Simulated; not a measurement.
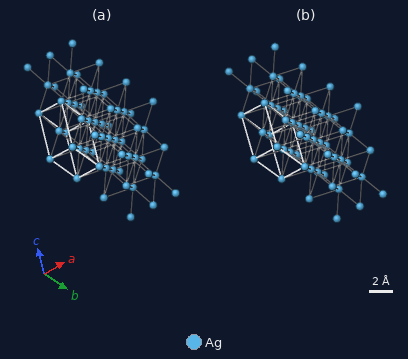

The structure of a crystal of Ag (set up in Im-3m) before (left) and after (right) a relaxation, at one scale.

The picture is a ball-and-stick view of the cell of the calculation, repeated 2 × 3 × 2 with one cell outlined, seen from a free direction.

Case: 3 of 3 Au sites taken by Ag, cell and atoms relaxed.

These are results of DFT PBEsol, scalar-relativistic, plane waves, PAW, not measurements. Settings: plane-wave cutoff 420 eV; k-point mesh 14 × 14 × 14; occupations gaussian; smearing width 0.1 eV; no spin polarisation; cell and atoms relaxed; force threshold 0.015 eV/Å; at most 60 steps.

Question: Describe what moved and what it gained.

Answer: The atoms keep their places relative to the cell (all moves are under 0.005 Å). The drawn cell changes at constant volume: a = b 3.225 → 3.311 Å (+2.7 %), c 5.349 → 5.153 Å (−3.7 %), α 107.5° → 108.7°, β 107.5° → 108.7°. Near-neighbour distances that change, for instance: Ag–Ag 3.225 → 3.060 Å. The space group (tolerance 0.01 Å) goes from Im-3m (No. 229) to I4/mmm (No. 139). Over 6 accepted moves (7 points after the start) the energy falls by 7.5 meV per cell of the calculation. All forces vanish by symmetry, so only the cell relaxes. The pressure goes from −0.05 to 0.03 GPa. The SCF was repeated once at an unchanged geometry on a basis and grid sized afresh for the cell, which shifted the energy by 0.1 meV per cell of the calculation at most.

Timing: the PBEsol cell relaxation behind this (3 atoms in its input) took 1.7 min of wall time on one thread of Intel Xeon Platinum 8124M (Skylake/Cascade Lake), with a peak memory of 0.64 GiB. Launch command: `dft run input.yaml --threads 1 --pin off --max-ram 2560MiB --backend cpu --events-out ev --progress --plain --runs-dir out`. The host was shared with other jobs. The program was a development build.
